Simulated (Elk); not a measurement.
## YbSb: single-point calculation (part 1 of 2)

The run: single-point calculation of YbSb (Fm-3m, 2 atoms in the cell). Method and program: DFT, TB-mBJ exchange potential with LDA correlation, all-electron APW+lo, Dirac cores, scalar-relativistic bands, no spin polarisation (Elk 11.2.3 (patched build)).

The structure derives from an entry of the Crystallography Open Database. The run did not end well. It belongs to a series of runs on one base structure; here: TB-mBJ exchange potential.

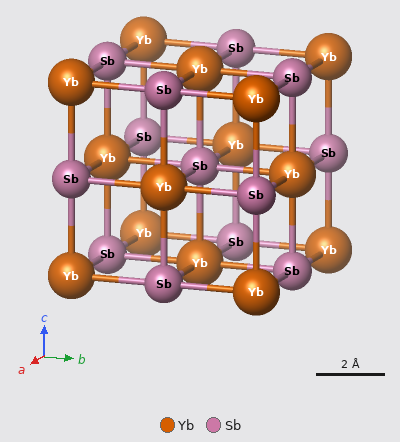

Figure 1. The input geometry (ball-and-stick view of the cell 4 times as large as that of the calculation, set on its symmetry axes, seen slightly off an axis).

Input file (elk.in):
```
tasks
  0
  21
  10

xctype
  100 208 12

rgkmax
  8.0

gmaxvr
  16.0

lmaxapw
  10

lmaxo
  7

lmaxi
  3

nrmtscf
  2.0

nempty
  8

epspot
  1e-06

epsengy
  0.001

maxscl
  150

hmaxvr
  6.0

lradstp
  4

swidth
  0.001

tforce
  .false.

sppath
  './'

avec
  0.00000000000 5.59547905502 5.59547905502
  5.59547905502 0.00000000000 5.59547905502
  5.59547905502 5.59547905502 0.00000000000

atoms
  2
  'Yb.in'
  1
  0.000000000000 0.000000000000 0.000000000000   0.000 0.000 0.000
  'Sb.in'
  1
  0.500000000000 0.500000000000 0.500000000000   0.000 0.000 0.000

ngridk
  10 10 10

wplot
  120 100 1
  -0.55 0.3

plot1d
  8 30
  0.0000000000 0.0000000000 0.0000000000
  0.5000000000 0.0000000000 0.5000000000
  0.6250000000 0.2500000000 0.6250000000
  0.3750000000 0.3750000000 0.7500000000
  0.0000000000 0.0000000000 0.0000000000
  0.5000000000 0.5000000000 0.5000000000
  0.5000000000 0.2500000000 0.7500000000
  0.5000000000 0.0000000000 0.5000000000
```

Hardware: 1 CPU thread, shared host.

Standard output:
```
┌─────────────────────────────────┐
│ Elk code version 11.2.3 started │
└─────────────────────────────────┘

┌──────────────────┐
│ Current task : 0 │
└──────────────────┘

Warning(linengy): could not find 1 linearisation energies in s.c. loop 4

Warning(linengy): could not find 2 linearisation energies in s.c. loop 5

Warning(linengy): could not find 1 linearisation energies in s.c. loop 6

Warning(linengy): could not find 1 linearisation energies in s.c. loop 13

Warning(linengy): could not find 1 linearisation energies in s.c. loop 14

Warning(linengy): could not find 1 linearisation energies in s.c. loop 15

Warning(linengy): could not find 1 linearisation energies in s.c. loop 16

Warning(linengy): could not find 1 linearisation energies in s.c. loop 17

Warning(linengy): could not find 1 linearisation energies in s.c. loop 18

Warning(linengy): could not find 1 linearisation energies in s.c. loop 19

Warning(linengy): could not find 1 linearisation energies in s.c. loop 20

Warning(linengy): could not find 1 linearisation energies in s.c. loop 21

Warning(linengy): could not find 1 linearisation energies in s.c. loop 22

Warning(linengy): could not find 1 linearisation energies in s.c. loop 23

Warning(linengy): could not find 1 linearisation energies in s.c. loop 24

Warning(linengy): could not find 1 linearisation energies in s.c. loop 25

Warning(linengy): could not find 1 linearisation energies in s.c. loop 26

Warning(linengy): could not find 1 linearisation energies in s.c. loop 27

Warning(linengy): could not find 1 linearisation energies in s.c. loop 28

Warning(linengy): could not find 1 linearisation energies in s.c. loop 29

Warning(linengy): could not find 1 linearisation energies in s.c. loop 30

Warning(linengy): could not find 1 linearisation energies in s.c. loop 31

Warning(linengy): could not find 1 linearisation energies in s.c. loop 32

Warning(linengy): could not find 1 linearisation energies in s.c. loop 33

Warning(linengy): could not find 1 linearisation energies in s.c. loop 34

Warning(linengy): could not find 1 linearisation energies in s.c. loop 35

Warning(linengy): could not find 1 linearisation energies in s.c. loop 36

Warning(linengy): could not find 1 linearisation energies in s.c. loop 37

Warning(linengy): could not find 1 linearisation energies in s.c. loop 38

Warning(linengy): could not find 1 linearisation energies in s.c. loop 39

Warning(linengy): could not find 1 linearisation energies in s.c. loop 40

Warning(linengy): could not find 1 linearisation energies in s.c. loop 41

Warning(linengy): could not find 1 linearisation energies in s.c. loop 42

Warning(linengy): could not find 1 linearisation energies in s.c. loop 43

Warning(linengy): could not find 1 linearisation energies in s.c. loop 44

Warning(linengy): could not find 1 linearisation energies in s.c. loop 45

Warning(linengy): could not find 1 linearisation energies in s.c. loop 46

Warning(linengy): could not find 1 linearisation energies in s.c. loop 47

Warning(linengy): could not find 1 linearisation energies in s.c. loop 48

Warning(linengy): could not find 1 linearisation energies in s.c. loop 49

Warning(linengy): could not find 1 linearisation energies in s.c. loop 50

Warning(linengy): could not find 1 linearisation energies in s.c. loop 51

Warning(linengy): could not find 1 linearisation energies in s.c. loop 52

Warning(linengy): could not find 1 linearisation energies in s.c. loop 53

Warning(linengy): could not find 1 linearisation energies in s.c. loop 54

Warning(linengy): could not find 1 linearisation energies in s.c. loop 55

Warning(linengy): could not find 1 linearisation energies in s.c. loop 56

Warning(linengy): could not find 1 linearisation energies in s.c. loop 57

Warning(linengy): could not find 1 linearisation energies in s.c. loop 58

Warning(linengy): could not find 1 linearisation energies in s.c. loop 59

Warning(linengy): could not find 1 linearisation energies in s.c. loop 60

Warning(linengy): could not find 1 linearisation energies in s.c. loop 61

Warning(linengy): could not find 1 linearisation energies in s.c. loop 62

Warning(linengy): could not find 1 linearisation energies in s.c. loop 63

Warning(linengy): could not find 1 linearisation energies in s.c. loop 64

Warning(linengy): could not find 1 linearisation energies in s.c. loop 65

Warning(linengy): could not find 1 linearisation energies in s.c. loop 66

Warning(linengy): could not find 1 linearisation energies in s.c. loop 67

Warning(linengy): could not find 1 linearisation energies in s.c. loop 68

Warning(linengy): could not find 1 linearisation energies in s.c. loop 69

Warning(linengy): could not find 1 linearisation energies in s.c. loop 70

Warning(linengy): could not find 1 linearisation energies in s.c. loop 71

Warning(linengy): could not find 1 linearisation energies in s.c. loop 72

Warning(linengy): could not find 1 linearisation energies in s.c. loop 73

Warning(linengy): could not find 1 linearisation energies in s.c. loop 74

Warning(linengy): could not find 1 linearisation energies in s.c. loop 75

Warning(linengy): could not find 1 linearisation energies in s.c. loop 76

Warning(linengy): could not find 1 linearisation energies in s.c. loop 77

Warning(linengy): could not find 1 linearisation energies in s.c. loop 78

Warning(linengy): could not find 1 linearisation energies in s.c. loop 79

Warning(linengy): could not find 1 linearisation energies in s.c. loop 80

Warning(linengy): could not find 1 linearisation energies in s.c. loop 81

Warning(linengy): could not find 1 linearisation energies in s.c. loop 82

Warning(linengy): could not find 1 linearisation energies in s.c. loop 83

Warning(linengy): could not find 1 linearisation energies in s.c. loop 84

Warning(linengy): could not find 1 linearisation energies in s.c. loop 85

Warning(linengy): could not find 1 linearisation energies in s.c. loop 86

Warning(linengy): could not find 1 linearisation energies in s.c. loop 87

Warning(linengy): could not find 1 linearisation energies in s.c. loop 88

Warning(linengy): could not find 1 linearisation energies in s.c. loop 89

Warning(linengy): could not find 1 linearisation energies in s.c. loop 90

Warning(linengy): could not find 1 linearisation energies in s.c. loop 91

Warning(linengy): could not find 1 linearisation energies in s.c. loop 92

Warning(linengy): could not find 1 linearisation energies in s.c. loop 93

Warning(linengy): could not find 1 linearisation energies in s.c. loop 94

Warning(linengy): could not find 1 linearisation energies in s.c. loop 95

Warning(linengy): could not find 1 linearisation energies in s.c. loop 96

Warning(linengy): could not find 1 linearisation energies in s.c. loop 97

Warning(linengy): could not find 1 linearisation energies in s.c. loop 98

Warning(linengy): could not find 1 linearisation energies in s.c. loop 99

Warning(linengy): could not find 1 linearisation energies in s.c. loop 100

Warning(linengy): could not find 1 linearisation energies in s.c. loop 101

Warning(linengy): could not find 1 linearisation energies in s.c. loop 102

Warning(linengy): could not find 1 linearisation energies in s.c. loop 103

Warning(linengy): could not find 1 linearisation energies in s.c. loop 104

Warning(linengy): could not find 1 linearisation energies in s.c. loop 105

Warning(linengy): could not find 1 linearisation energies in s.c. loop 106

Warning(linengy): could not find 1 linearisation energies in s.c. loop 107

Warning(linengy): could not find 1 linearisation energies in s.c. loop 108

Warning(linengy): could not find 1 linearisation energies in s.c. loop 109

Warning(linengy): could not find 1 linearisation energies in s.c. loop 110

Warning(linengy): could not find 1 linearisation energies in s.c. loop 111

Warning(linengy): could not find 1 linearisation energies in s.c. loop 112

Warning(linengy): could not find 1 linearisation energies in s.c. loop 113

Warning(linengy): could not find 1 linearisation energies in s.c. loop 114

Warning(linengy): could not find 1 linearisation energies in s.c. loop 115

Warning(linengy): could not find 1 linearisation energies in s.c. loop 116

Warning(linengy): could not find 1 linearisation energies in s.c. loop 117

Warning(linengy): could not find 1 linearisation energies in s.c. loop 118

Warning(linengy): could not find 1 linearisation energies in s.c. loop 119

Warning(linengy): could not find 1 linearisation energies in s.c. loop 120

Warning(linengy): could not find 1 linearisation energies in s.c. loop 121

Warning(linengy): could not find 1 linearisation energies in s.c. loop 122

Warning(linengy): could not find 1 linearisation energies in s.c. loop 123

Warning(linengy): could not find 1 linearisation energies in s.c. loop 124

Warning(linengy): could not find 1 linearisation energies in s.c. loop 125

Warning(linengy): could not find 1 linearisation energies in s.c. loop 126

Warning(linengy): could not find 1 linearisation energies in s.c. loop 127

Warning(linengy): could not find 1 linearisation energies in s.c. loop 128

Warning(linengy): could not find 1 linearisation energies in s.c. loop 129

Warning(linengy): could not find 1 linearisation energies in s.c. loop 130

Warning(linengy): could not find 1 linearisation energies in s.c. loop 131

Warning(linengy): could not find 1 linearisation energies in s.c. loop 132

Warning(linengy): could not find 1 linearisation energies in s.c. loop 133

Warning(linengy): could not find 1 linearisation energies in s.c. loop 134

Warning(linengy): could not find 1 linearisation energies in s.c. loop 135

Warning(linengy): could not find 1 linearisation energies in s.c. loop 136

Warning(linengy): could not find 1 linearisation energies in s.c. loop 137

Warning(linengy): could not find 1 linearisation energies in s.c. loop 138

Warning(linengy): could not find 1 linearisation energies in s.c. loop 139

Warning(linengy): could not find 1 linearisation energies in s.c. loop 140

Warning(linengy): could not find 1 linearisation energies in s.c. loop 141

Warning(linengy): could not find 1 linearisation energies in s.c. loop 142

Warning(linengy): could not find 1 linearisation energies in s.c. loop 143

Warning(linengy): could not find 1 linearisation energies in s.c. loop 144

Warning(linengy): could not find 1 linearisation energies in s.c. loop 145

Warning(linengy): could not find 1 linearisation energies in s.c. loop 146

Warning(linengy): could not find 1 linearisation energies in s.c. loop 147

Warning(linengy): could not find 1 linearisation energies in s.c. loop 148

Warning(linengy): could not find 1 linearisation energies in s.c. loop 149

Warning(gndstate): failed to reach self-consistency after 150 loops

Warning(linengy): could not find 1 linearisation energies in s.c. loop 150

Warning(gndstate): core states of species 2 leak from the muffin-tin :   0.1440886147E-02

┌───────────────────┐
│ Current task : 21 │
└───────────────────┘

Warning(linengy): could not find 1 linearisation energies in s.c. loop 1

Info(bandstr):
 Band structure plot written to BAND_Sss_Aaaaa.OUT
 for all species and atoms

 Columns in the file are :
  distance, eigenvalue, total atomic character, l character (l = 0...3)

 Fermi energy is at zero in plot

 Vertex location lines written to BANDLINES.OUT

┌───────────────────┐
│ Current task : 10 │
└───────────────────┘

Warning(linengy): could not find 1 linearisation energies in s.c. loop 1

Info(writedos):
 Total density of states written to TDOS.OUT

 Partial density of states written to PDOS_Sss_Aaaaa.OUT
 for all species and atoms

 Spin-quantisation axis :    0.000000000       0.000000000       1.000000000

 Eigenvalues of a random matrix symmetrised with the site
 symmetries in the Yₗₘ basis written to ELMIREP.OUT for all
 species and atoms. Degenerate eigenvalues correspond to
 irreducible representations of each site symmetry group

 Interstitial density of states written to IDOS.OUT

 Fermi energy is at zero in plots

 DOS units are states/Hartree/unit cell

┌──────────────────┐
│ Elk code stopped │
└──────────────────┘
```

INFO.OUT (set-up, first and last loops):
```
┌─────────────────────────┐
│ Elk code version 11.2.3 │
└─────────────────────────┘

All units are atomic (Hartree, Bohr, etc.)

┌─────────────────────────────────────────────────┐
│ Ground-state run starting from atomic densities │
└─────────────────────────────────────────────────┘

Lattice vectors :
   0.000000000       5.595479055       5.595479055
   5.595479055       0.000000000       5.595479055
   5.595479055       5.595479055       0.000000000

Reciprocal lattice vectors :
 -0.5614519548      0.5614519548      0.5614519548
  0.5614519548     -0.5614519548      0.5614519548
  0.5614519548      0.5614519548     -0.5614519548

Unit cell volume      :    350.3820256
Brillouin zone volume :   0.7079421755

Muffin-tin inner radius fraction :   0.1000000000E-01

Nuclei treated as point charges

Species : 1 (Yb)
 parameters loaded from : Yb.in
 name : ytterbium
 nuclear charge    :   -70.00000000
 electronic charge :    70.00000000
 atomic mass :    315432.6237
 muffin-tin radius :    2.680000000
 number of radial points in muffin-tin :   1397
 inner part over the whole radius :   0.9979244577E-02
 number on inner part of muffin-tin    :   1017
 approximate nuclear radius :   0.9904787079E-04
 number of mesh points to nuclear radius :    555
 atomic positions (lattice), magnetic fields (Cartesian) :
  1 :   0.00000000  0.00000000  0.00000000    0.00000000  0.00000000  0.00000000

Species : 2 (Sb)
 parameters loaded from : Sb.in
 name : antimony
 nuclear charge    :   -51.00000000
 electronic charge :    51.00000000
 atomic mass :    221954.9021
 muffin-tin radius :    2.480000000
 number of radial points in muffin-tin :   1197
 inner part over the whole radius :   0.9726299656E-02
 number on inner part of muffin-tin    :    865
 approximate nuclear radius :   0.8886795689E-04
 number of mesh points to nuclear radius :    463
 atomic positions (lattice), magnetic fields (Cartesian) :
  1 :   0.50000000  0.50000000  0.50000000    0.00000000  0.00000000  0.00000000

Total number of atoms per unit cell :    2
Total muffin-tin volume :    144.5209024
 ratio of muffin-tin to unit cell volume :   0.4124666560

Spin treatment :
 spin-unpolarised

Number of Bravais lattice symmetries :   48
Number of crystal symmetries         :   48
Crystal has inversion symmetry
Real symmetric eigensolver will be used

k-point grid :     10    10    10
k-point offset :    0.000000000       0.000000000       0.000000000
```

Run time: the Elk run behind this (2 atoms in its input) lasted 11 min of wall time on one thread (processor not recorded).
